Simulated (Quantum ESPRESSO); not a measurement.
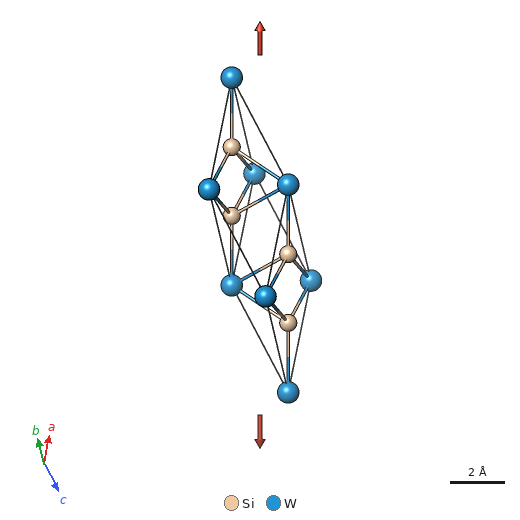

Si₂W, space group I4/mmm (No. 139). The run's cell of 3 atoms is drawn unstrained, with atoms on its boundary repeated; the arrows mark the Cartesian direction z, along which it is stretched or compressed while the other dimensions are held. The atoms were relaxed at each strain. The cell is a structure as deposited in the Crystallography Open Database.

Alike in all runs: Quantum ESPRESSO 7.5; functional PBEsol; potentials GBRV 1.5 PBEsol; cutoff 762 eV; k mesh 7 × 7 × 7 on the run's cell of 3 atoms; occupations fermi-dirac, width 0.05 eV; no spin polarisation; no spin-orbit coupling. Stress is positive in compression, averaged over the directions named.

| strain (%) | ΔE (meV/atom) | stress along z (GPa) | stress across, x/y (GPa) |
| --- | --- | --- | --- |
| −4 | 35.6 | 24.53 | 2.18 |
| −2 | 6.7 | 10.19 | -0.02 |
| −1 | 0.8 | 3.91 | -1.03 |
| 0 | 0.0 | -1.84 | -1.99 |
| +1 | ? | ? | ? |
| +2 | 11.8 | -11.80 | -3.73 |
| +4 | 38.7 | -19.87 | -5.29 |

**Fit the stress along the strain with a parabola, read off its slope at zero strain, and fill in the missing row.**

The slope at zero strain is -554 GPa per unit strain, so the relaxed-ion stiffness of this cell along z (C33 in these Cartesian axes) is about 550 GPa. The fit puts the stress at +1 % at -7.14 GPa. The run gave -7.07 GPa along, -2.89 GPa across and ΔE = 3.8 meV/atom.

**At which strain does the stress along the strained direction vanish?**

Near −0.3 %: the cell as given is stretched along it at this level of theory (-1.8 GPa), so the energy is least there and not at zero.

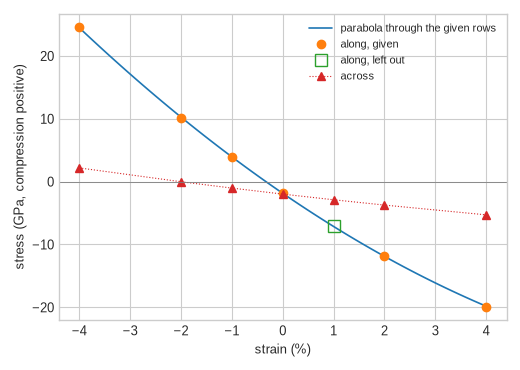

Stress against strain.

Caveat: the k mesh is coarse (spacing up to 0.39 Å⁻¹), so the values aren't converged; spin-orbit coupling is left out, which matters for W, if less for volumes and forces than for levels.

Cost: 7 timed runs behind this (PBEsol relaxation; inputs of 3 atoms) took 58 s to 2.5 min of wall time each (median 76 s), on 2 MPI ranks of Intel Xeon at 2.7 GHz. Launch command: `OMP_NUM_THREADS=1 mpirun -n 2 pw.x -nk 2 -in pw.in > pw.out`. The hosts were shared with other jobs.
